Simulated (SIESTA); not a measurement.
**WO3: 7 runs along one coordinate**

System: WO3 (P6/mmm, 12 atoms in the cell).
Method: Kohn-Sham DFT of a periodic cell, LDA, PseudoDojo 0.4 standard, converted to PSML, no spin polarisation (SIESTA 5.4.2).

The 7 runs differ only in the geometry, by an even scaling of the cell at fixed fractional positions. The structure derives from an entry of the Crystallography Open Database.

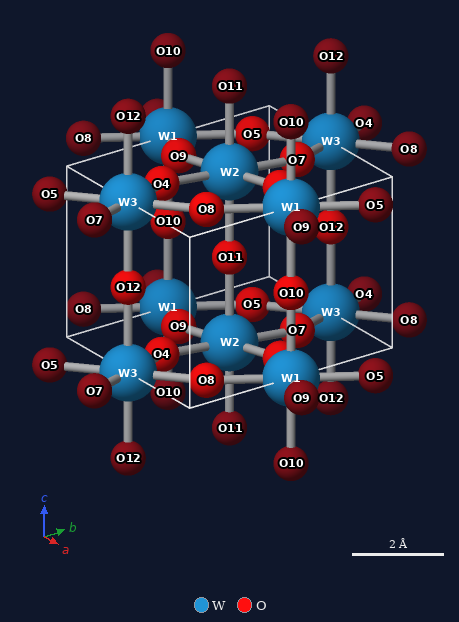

Figure 1. The structure of run 4 (ball-and-stick view of the cell of the calculation, seen slightly off an axis; neighbours outside the cell are drawn fainter; atoms are numbered from 1 in the order of the input). An atom can appear more than once, as a periodic image.

**Input of run 4**
```
SystemName                      WO3
SystemLabel                     WO3
NumberOfSpecies                 2
NumberOfAtoms                   12
%block ChemicalSpeciesLabel
  1  74 W
  2   8 O
%endblock ChemicalSpeciesLabel

LatticeConstant                 1.0 Ang
%block LatticeVectors
     7.2980000000     0.0000000000     0.0000000000
    -3.6490000000     6.3202533968     0.0000000000
     0.0000000000     0.0000000000     3.8990000000
%endblock LatticeVectors
AtomicCoordinatesFormat         Fractional
%block AtomicCoordinatesAndAtomicSpecies
     0.0000000000     0.5000000000     0.0000000000  1  W
     0.5000000000     0.5000000000     0.0000000000  1  W
     0.5000000000     0.0000000000     0.0000000000  1  W
     0.4240000000     0.2120000000     0.0000000000  2  O
     0.2120000000     0.7880000000     0.0000000000  2  O
     0.7880000000     0.5760000000     0.0000000000  2  O
     0.5760000000     0.7880000000     0.0000000000  2  O
     0.7880000000     0.2120000000     0.0000000000  2  O
     0.2120000000     0.4240000000     0.0000000000  2  O
     0.0000000000     0.5000000000     0.5000000000  2  O
     0.5000000000     0.5000000000     0.5000000000  2  O
     0.5000000000     0.0000000000     0.5000000000  2  O
%endblock AtomicCoordinatesAndAtomicSpecies

%block kgrid.MonkhorstPack
    3   0   0  0.0
    0   3   0  0.0
    0   0   5  0.0
%endblock kgrid.MonkhorstPack
XC.Functional                   LDA
XC.Authors                      PW92
PAO.BasisSize                   DZP
PAO.EnergyShift                 0.003 Ry
Mesh.Cutoff                     800 Ry
OccupationFunction              FD
ElectronicTemperature           0.05 eV
MaxSCFIterations                120
SCF.MustConverge                false
SCF.Mixer.Method                Pulay
SCF.Mixer.Weight                0.25
SCF.Mixer.History               8
SCF.DM.Tolerance                5.0e-05
SCF.H.Tolerance                 1.0e-03 eV
WriteForces                     true
Charge.Mulliken                 end
%block PAO.Basis
  W 5
  n=5 0 2
    3.045 0.000
  n=6 0 2
    7.565 0.000
  n=5 1 2
    3.655 0.000
  n=6 1 1
    7.565
  n=5 2 2
    6.615 0.000
%endblock PAO.Basis
```

Command:
```bash
siesta < WO3.fdf > WO3.out 2>&1
```

Run 6 differs from it as follows:
```diff
-     7.2980000000     0.0000000000     0.0000000000
-    -3.6490000000     6.3202533968     0.0000000000
-     0.0000000000     0.0000000000     3.8990000000
+     7.3940373291     0.0000000000     0.0000000000
+    -3.6970186645     6.4034241635     0.0000000000
+     0.0000000000     0.0000000000     3.9503085155
```

**Results, with one run withheld**

```tsv
run	volume per atom (Å³)	free energy per atom, from the lowest run given (meV)	pressure (GPa)	gap on the mesh (eV)
1	14.088	49.54	17.49	0.40
2	14.387	22.63	11.41	0.38
3	14.687	6.51	5.95	0.36
4	14.987	0.00	1.10	0.34
5	15.287	2.12	−3.28	0.32
6	15.586	?	?	?
7	15.886	28.73	−10.69	0.28
```

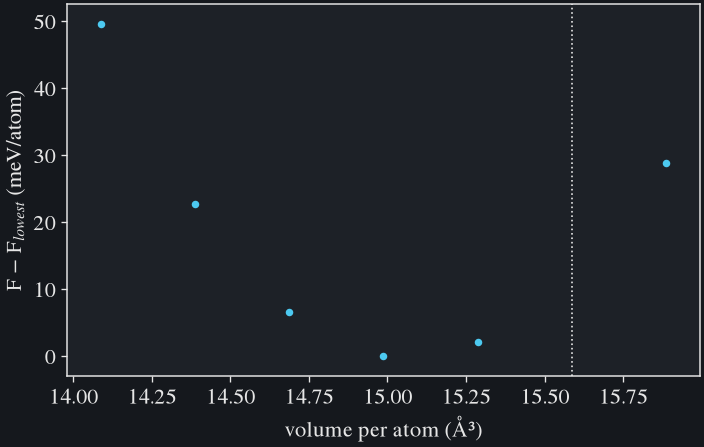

Figure 2. Free energy per atom of the runs given; the dotted line marks run 6.

Estimate the energy of run 6 from the others.

A cubic polynomial in V^(−2/3) (the Birch–Murnaghan form), fitted to the 6 runs given, misses them by at most 0.03 meV per atom. With x = V^(−2/3) − 0.16539 Å⁻², it reads F = 1.4903 + 2487.8 x + 8.9304e+05 x² + 1.6498e+06 x³ (meV per atom). At run 6 it gives 11.96 meV per atom, and the run itself gives 11.96. The slope of the fit gives a pressure −dF/dV of −7.18 GPa there, and the run prints −7.16 GPa. The fit has its minimum at 15.058 Å³ per atom, where V d²F/dV² gives 225 GPa. Cell shape and fractional positions are held, so this is the stiffness under even scaling; the relaxed bulk modulus wasn't computed. The gap on the mesh goes, without turning, from 0.40 eV in run 1 to 0.28 eV in run 7; run 6 has 0.30 eV. These are gaps of this functional on this mesh, which can miss the band edges; they aren't the measured gap.

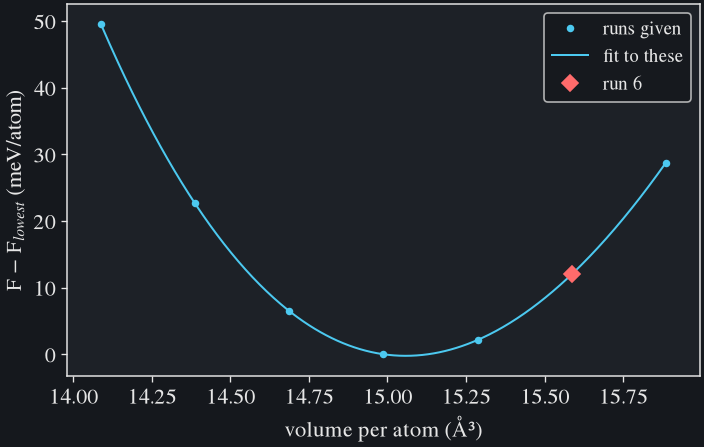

Figure 3. The fit and the withheld run.

**Some lines of the output (run 6)**
```
[...]
outcell: Cell volume (Ang**3)        :    187.0359
stepf: Fermi-Dirac step function
siesta: Etot    =    -10183.621886
siesta: FreeEng =    -10183.621886
        iscf     Eharris(eV)        E_KS(eV)     FreeEng(eV)     dDmax    Ef(eV) dHmax(eV)
siesta: E_KS(eV) =           -10239.8627
siesta: E_KS - E_eggbox =    -10239.8627
siesta: Etot    =    -10239.862672
siesta: FreeEng =    -10239.868319
siesta:         Fermi =      -7.019802
siesta: Cell volume =        187.035879 Ang**3
    Orbital volume contribution        =           5.917730 eV
```

Notes: Points of doubt noted for this run: mulliken charges of long orbitals. Spin–orbit coupling is left out, which matters for W. With a small basis of atomic orbitals these values can differ much from converged plane-wave results.

Timing: 7 timed runs behind this (LDA single point; inputs of 12 atoms) took 1.9 to 2.2 min of wall time each (median 2 min), on one thread of AMD EPYC 7R43 (Zen 3). The hosts were shared with other jobs, which can slow a run.
